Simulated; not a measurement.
## Band-structure calculation, with input and output: Ba2IrO4 (part 2 of 2)

The same run, continued: Ba2IrO4 (I4/mmm, 7 atoms in the cell); DFT PBEsol, spin-orbit coupling, plane waves, PAW; cutoff 420 eV, 12×12×12 k-mesh, Gaussian smearing of 0.1 eV. The structure derives from a Materials Project entry.

Geometry of the input (Å; fractional positions):
```
-1.9918  1.9918  6.5953
1.9918  -1.9918  6.5953
1.9918  1.9918  -6.5953
Ba 0.3547  0.3547  0.0000
Ba 0.6453  0.6453  0.0000
Ir 0.0000  0.0000  0.0000
O  0.5000  0.0000  0.5000
O  0.1553  0.1553  0.0000
O  0.8447  0.8447  0.0000
O  0.0000  0.5000  0.5000
```

**Output, continued**
```
--- Per-component energies (eV) ---
  E_band       = -234.613506
  E_kinetic    = 1662.147446
  E_local      = -4508.220436  (includes V_loc(G=0)·N_el)
  E_nonlocal   = 379.127429
  E_hartree    = 1813.972970
  E_xc         = -893.783609
  E_vxc        = -947.835927  (∫ρ·V_xc dr)
  E_paw        = -20012.177422  (= ΣΔE_a)
  E_vpaw       = -447.790934  (= ΣTr[D̂ρ^β])
  E_aug_tail   = 0.009826  (compensation charges beyond the density's cutoff)
  E_ewald      = -4253.925746
  E_core_change = 0.716166  (= ΣΔE_core)
  E_smearing   = -0.018246  (= −TS)
  E_closure    = -0.000000  (closes the sum)
  Σ components = -25812.151621   (vs F -25812.151621, Δ=0.00e0)
--- Forces (eV/Å), atoms counted from 1 ---
  atom   1  Ba     0.00000000    -0.00000000    -0.05057709
  atom   2  Ba    -0.00000000    -0.00000000     0.05057709
  atom   3  Ir    -0.00000000     0.00000000     0.00000000
  atom   4  O      0.00000000    -0.00000000     0.00000000
  atom   5  O      0.00000000     0.00000000     0.02848004
  atom   6  O      0.00000000     0.00000000    -0.02848004
  atom   7  O      0.00000000     0.00000000     0.00000000
  max |Σ_I F_I| component: 6.94e-18 eV/Å
--- Stress (GPa, compression-positive) ---
        0.854751       0.000000       0.000000
        0.000000       0.854751       0.000000
        0.000000       0.000000       0.568318
  P = ⅓ Tr σ = 0.7593 GPa (7.593 kbar)
--- Band table (eV; the first three rows and the last of 163) ---
  k-point 0: bands = ["-80.7913", "-80.7913", "-47.7175", "-47.7175", "-34.2359", "-34.2359", "-34.0749", "-34.0749", "-14.0828", "-14.0828", "-13.8052", "-13.8052", "-7.2979", "-7.2979", "-6.5454", "-6.5454", "-5.0099", "-5.0099", "-4.7321", "-4.7321", "-0.5799", "-0.5799", "-0.3358", "-0.3358", "1.1947", "1.1947", "1.4149", "1.4149", "1.5971", "1.5971", "1.7322", "1.7322", "6.8024", "6.8024", "7.1387", "7.1387", "7.4102", "7.4102", "7.9918", "7.9918", "8.3512", "8.3512", "8.4793", "8.4793", "8.4977", "8.4977", "9.0655", "9.0655", "9.1415", "9.1415", "9.1654", "9.1654", "10.1648", "10.1648", "10.3473", "10.3473", "10.4016", "10.4016", "11.3563", "11.3563", "11.6013", "11.6013", "12.2914", "12.2914", "14.0265", "14.0265", "15.0938", "15.0938", "15.9088", "15.9088", "16.0792", "16.0792", "16.8664", "16.8664", "17.9285", "17.9285"]
  k-point 1: bands = ["-80.7913", "-80.7913", "-47.7176", "-47.7176", "-34.2368", "-34.2368", "-34.0752", "-34.0752", "-14.0623", "-14.0623", "-13.7997", "-13.7997", "-7.2393", "-7.2393", "-6.5261", "-6.5261", "-5.0461", "-5.0461", "-4.7664", "-4.7664", "-0.5842", "-0.5842", "-0.3206", "-0.3206", "1.1653", "1.1653", "1.4314", "1.4314", "1.6286", "1.6286", "1.7403", "1.7403", "6.5298", "6.5298", "7.0452", "7.0452", "7.1170", "7.1170", "7.6456", "7.6456", "7.9867", "7.9867", "8.1901", "8.1901", "8.6677", "8.6677", "8.9824", "8.9824", "9.0911", "9.0911", "9.9600", "9.9600", "10.0444", "10.0444", "10.2782", "10.2782", "10.3476", "10.3476", "11.3268", "11.3268", "11.6175", "11.6175", "12.8700", "12.8700", "14.2694", "14.2694", "15.2783", "15.2783", "16.2637", "16.2637", "16.3358", "16.3358", "17.0537", "17.0537", "17.9737", "17.9737"]
  k-point 2: bands = ["-80.7913", "-80.7913", "-47.7178", "-47.7178", "-34.2394", "-34.2394", "-34.0758", "-34.0758", "-14.0069", "-14.0069", "-13.7855", "-13.7855", "-7.0738", "-7.0738", "-6.4717", "-6.4717", "-5.1210", "-5.1210", "-4.8344", "-4.8344", "-0.6259", "-0.6259", "-0.3073", "-0.3073", "1.0377", "1.0377", "1.4672", "1.4672", "1.6589", "1.6589", "1.7732", "1.7732", "5.8738", "5.8738", "6.3188", "6.3188", "6.7649", "6.7649", "7.0690", "7.0690", "7.5951", "7.5951", "7.6919", "7.6919", "8.7725", "8.7725", "8.9972", "8.9972", "9.5627", "9.5627", "9.6254", "9.6254", "10.2304", "10.2304", "10.4535", "10.4535", "10.8368", "10.8368", "11.3814", "11.3814", "11.7323", "11.7323", "14.1379", "14.1379", "14.7783", "14.7783", "15.7188", "15.7188", "16.9456", "16.9456", "17.0501", "17.0501", "17.5460", "17.5460", "18.1267", "18.1267"]
  k-point 162: bands = ["-80.7913", "-80.7913", "-47.7175", "-47.7175", "-34.2359", "-34.2359", "-34.0750", "-34.0750", "-13.9813", "-13.9813", "-13.9129", "-13.9129", "-7.3103", "-7.3103", "-6.5455", "-6.5455", "-5.0292", "-5.0292", "-4.6424", "-4.6424", "-0.7179", "-0.7179", "-0.2258", "-0.2258", "1.0543", "1.0543", "1.2720", "1.2720", "1.7698", "1.7698", "1.8593", "1.8593", "6.8045", "6.8045", "6.8609", "6.8609", "7.3768", "7.3768", "8.1924", "8.1924", "8.3920", "8.3920", "8.5083", "8.5083", "8.5594", "8.5594", "8.9579", "8.9579", "9.0325", "9.0325", "9.1267", "9.1267", "9.7367", "9.7367", "10.4252", "10.4252", "10.5728", "10.5728", "11.5704", "11.5704", "11.7701", "11.7701", "12.3329", "12.3329", "14.1603", "14.1603", "14.3600", "14.3600", "16.3996", "16.3996", "16.6917", "16.6917", "17.2560", "17.2560", "18.0669", "18.0669"]
--- Löwdin populations: 7 sites ---
  site symbol       q [e]
     0     Ba      8.2663
     1     Ba      8.2663
     2     Ir     15.6198
     3      O      6.9058
     4      O      7.0998
     5      O      7.0998
     6      O      6.9058
  spilling = 0.013712 (of n_electrons = 61.000000)
```

**File populations.tsv**
```
# site	symbol	l	j	q
# orbitals = lowdin
# n_electrons = 61.000000
# spilling = 0.013712
0	Ba	0_5S	0.5	1.933557
0	Ba	0_6S	0.5	0.386173
0	Ba	1_5P	0.5	1.984771
0	Ba	1_5P	1.5	3.961805
1	Ba	0_5S	0.5	1.933557
1	Ba	0_6S	0.5	0.386173
1	Ba	1_5P	0.5	1.984771
1	Ba	1_5P	1.5	3.961805
2	Ir	0_5S	0.5	1.981631
2	Ir	0_6S	0.5	0.546472
2	Ir	1_5P	0.5	1.997828
2	Ir	1_5P	1.5	3.992938
2	Ir	2_5D	1.5	3.306934
2	Ir	2_5D	2.5	3.794039
3	O	0_2S	0.5	1.790432
3	O	1_2P	0.5	1.708940
3	O	1_2P	1.5	3.406391
4	O	0_2S	0.5	1.866599
4	O	1_2P	0.5	1.737770
4	O	1_2P	1.5	3.495411
5	O	0_2S	0.5	1.866599
5	O	1_2P	0.5	1.737770
5	O	1_2P	1.5	3.495411
6	O	0_2S	0.5	1.790432
6	O	1_2P	0.5	1.708940
6	O	1_2P	1.5	3.406391
```

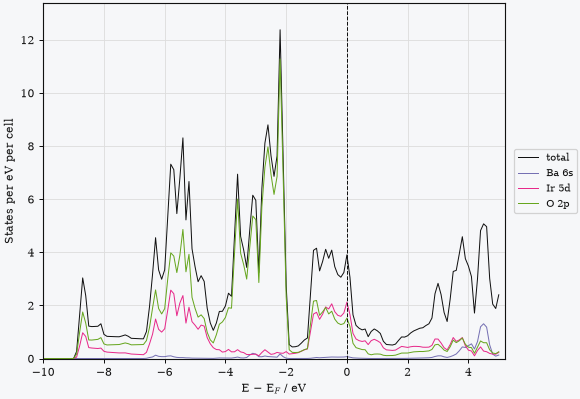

**Figure 1.** Density of states (projected on Löwdin-orthogonalised atomic shells), with energies from the Fermi level. There are states at the Fermi level: a metal at this level of theory.

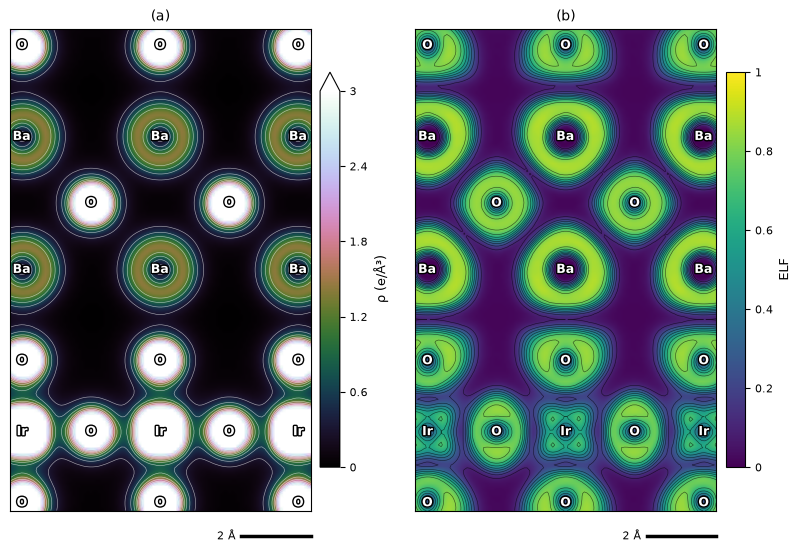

**Figure 2.** (a) valence charge density (pseudo); (b) electron localisation function on the (100) plane of the conventional cell. Atoms in the plane: Ba, Ir and O. Ir–O (1.99 Å): ρ at the midpoint is about 0.86 e/Å³; the ELF is about 0.15 at the midpoint; no shared pair; the contact is polar. Ba–O (2.63 Å): ρ is about 0.29 e/Å³ halfway, with its minimum of 0.25 e/Å³ about 1.4 Å from Ba; the ELF is about 0.20 at the midpoint; a polar contact without a shared pair, in a metal. Ir–O (2.05 Å): the density is about 0.83 e/Å³ at the midpoint; the ELF is about 0.20 at the midpoint (a polar contact without a shared pair, in a metal). Ba–O (2.76 Å): ρ is about 0.22 e/Å³ halfway; the ELF is about 0.15 at the midpoint; a polar contact without a shared pair, in a metal. Away from the nuclei the density in this plane falls to 0.02 e/Å³ at its lowest. The strong features right at Ba and Ir lie inside the PAW spheres (semicore, d or f shells) and say nothing about bonding. The fields are those of the smooth PAW valence density.

Time and hardware: the PBEsol single point with spin-orbit coupling behind this (7 atoms in its input) needed 2.4 min of wall time on 2 threads of Intel Xeon 6975P-C (Granite Rapids), with a peak memory of 2 GiB. Command: `dft run input.yaml --threads 2 --pin off --max-ram 5120MiB --backend cpu --events-out ev --progress --plain --runs-dir out`. The host was shared with other jobs. The program was a development build.
